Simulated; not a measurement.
Take the following structure.

```yaml
crystal:
  lattice:
    - [4.26680, 0.00000, 0.00000]
    - [0.00000, 4.26680, 0.00000]
    - [0.00000, 0.00000, 8.12725]
  atoms:
    - { symbol: Mo, position: [0.50000, 0.50000, 0.75800] }
    - { symbol: Mo, position: [0.00000, 0.50000, 0.50800] }
    - { symbol: Mo, position: [0.00000, 0.50000, 0.99200] }
    - { symbol: Mo, position: [0.00000, 0.00000, 0.74200] }
    - { symbol: N, position: [0.00000, 0.00000, 0.00000] }
    - { symbol: N, position: [0.50000, 0.00000, 0.75000] }
    - { symbol: Mo, position: [0.00000, 0.00000, 0.25800] }
    - { symbol: Mo, position: [0.50000, 0.00000, 0.00800] }
    - { symbol: Mo, position: [0.50000, 0.00000, 0.49200] }
    - { symbol: Mo, position: [0.50000, 0.50000, 0.24200] }
    - { symbol: N, position: [0.50000, 0.50000, 0.50000] }
    - { symbol: N, position: [0.00000, 0.50000, 0.25000] }
```

**Work out the structure from the coordinates.**

Its composition is Mo₂N. It is body-centred tetragonal, space group I4_1/amd (No. 141). In the cell are 8 Mo, 4 N, which makes 4 formula units. The coordination shell of Mo holds three N in a T-shaped arrangement at 2.10 to 2.13 Å. N is coordinated by six Mo in an octahedral arrangement at 2.10 to 2.13 Å. Some metal-metal contacts may not be counted. The bonds build a three-dimensional framework.

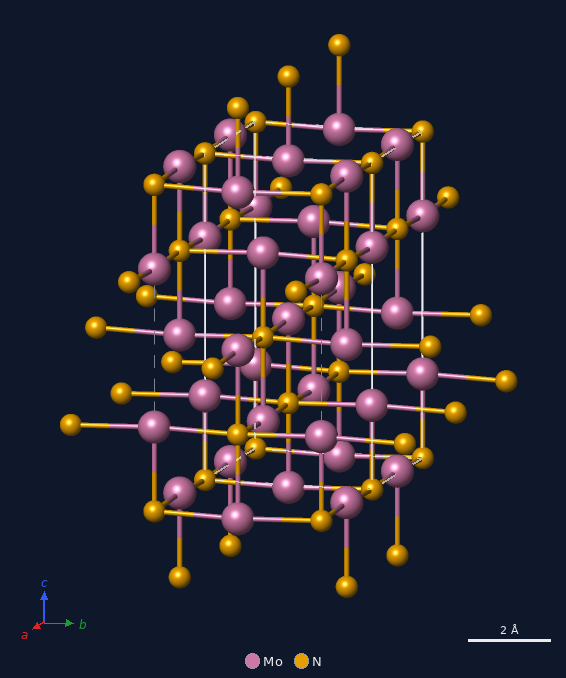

View slightly off an axis, drawn as a ball-and-stick model. Solid lines give the conventional unit cell, repeated here 2×1×1 times. Some neighbours outside the box are added.

Note that this is a structure as deposited in the Crystallography Open Database, scaled to 104.8 % of the listed volume, and that it hasn't been relaxed. It went into a calculation with the program.

At this level of theory the cell isn't at rest (stretched, at -5 GPa), so its distances can differ from those at equilibrium, the more so the softer the solid.

Time and hardware: the run behind this (6 atoms in its input) took 68 s on one thread (processor not recorded). The program was a development build.
